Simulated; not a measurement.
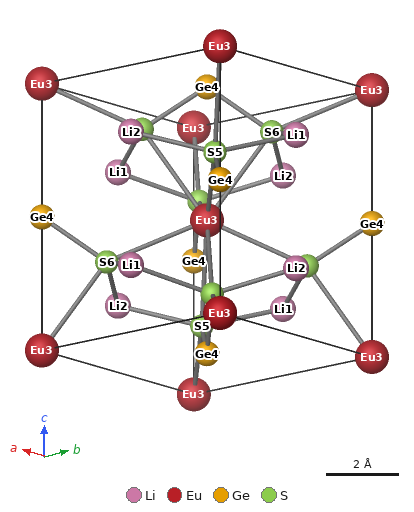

Starting structure of crystalline Li2EuGeS4 (set up in I-42m). Style: ball-and-stick. Shown: the conventional cell (2 times the calculation's cell), from a free direction. Lengths and directions refer to the drawn axes.

Computed with an electronic-structure code, DFT PBE+U, scalar-relativistic, plane waves, PAW.

Input
```yaml
crystal:
  lattice:
    - [-3.28322193, 3.28322193, 3.86078445]
    - [3.28322193, -3.28322193, 3.86078445]
    - [3.28322193, 3.28322193, -3.86078445]
  atoms:
    - { symbol: Li, position: [0.75, 0.25, 0.5] }
    - { symbol: Li, position: [0.25, 0.75, 0.5] }
    - { symbol: Eu, position: [0.0, 0.0, 0.0], spin: 7.59 }
    - { symbol: Ge, position: [0.5, 0.5, 0.0] }
    - { symbol: S, position: [0.46722, 0.46722, 0.60724] }
    - { symbol: S, position: [0.53278, 0.14002, 0.0] }
    - { symbol: S, position: [0.85998, 0.85998, 0.39276] }
    - { symbol: S, position: [0.14002, 0.53278, 0.0] }
basis:
  ecutwfc: 420
kpoints:
  mp_grid: { grid: [6, 6, 6] }
hamiltonian:
  xc: pbe
  hubbard: { sites: [{ species: Eu, l: f, u_eff: 6.0 }] }
scf:
  occupations: { method: gaussian, width: 0.02 }
  lower_state_search: "off"
output:
  forces: true
  stress: true
  eigenvalues: true
  populations: true
  hubbard: { sites: [{ species: Eu, l: f }] }
magnetization:
  spin_polarized: true
relax:
  adjacent_minimum: "off"
  f_tol: 0.005
  max_steps: 80
  cell: { stress_tol: 0.05 }
```

Command:
```bash
dft run input.yaml --threads 8 --pin off --max-ram 14336MiB --backend cpu --events-out ev --progress --plain --runs-dir out
```

What does the optimiser find from here?

Answer. After 2 accepted moves (3 points after the start) the energy has fallen by 14.4 meV per cell of the calculation. The largest force component goes from 0.16 to 0.0024 eV/Å. Pressure: 1.01 GPa at the start and −0.01 GPa at the end. At 1 point the geometry stayed and the basis and grid were re-selected for the new cell (energy shift of 0.5 meV per cell of the calculation at most each time). The largest moves relative to the cell, 0.010 Å, are those of S5, S6, S7 and S8. S6 goes along [−3 3 −2]. Li and Ge and Eu stay in place. Cell: a = b 6.566 → 6.572 Å (+0.1 %), c 7.722 → 7.821 Å (+1.3 %). Volume +1.5 %. Some distances before and after: Eu3–S5 3.174 → 3.203 Å, Ge4–S5 2.218 → 2.239 Å. The space group stays I-42m (No. 121). The run took 10 s on 8 threads of AMD EPYC 9R45 96-Core Processor (Zen 5) (shared host), peak memory 1.1 GiB.

The end point in the same view:

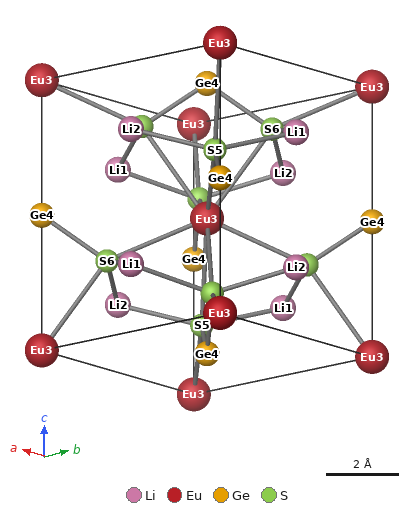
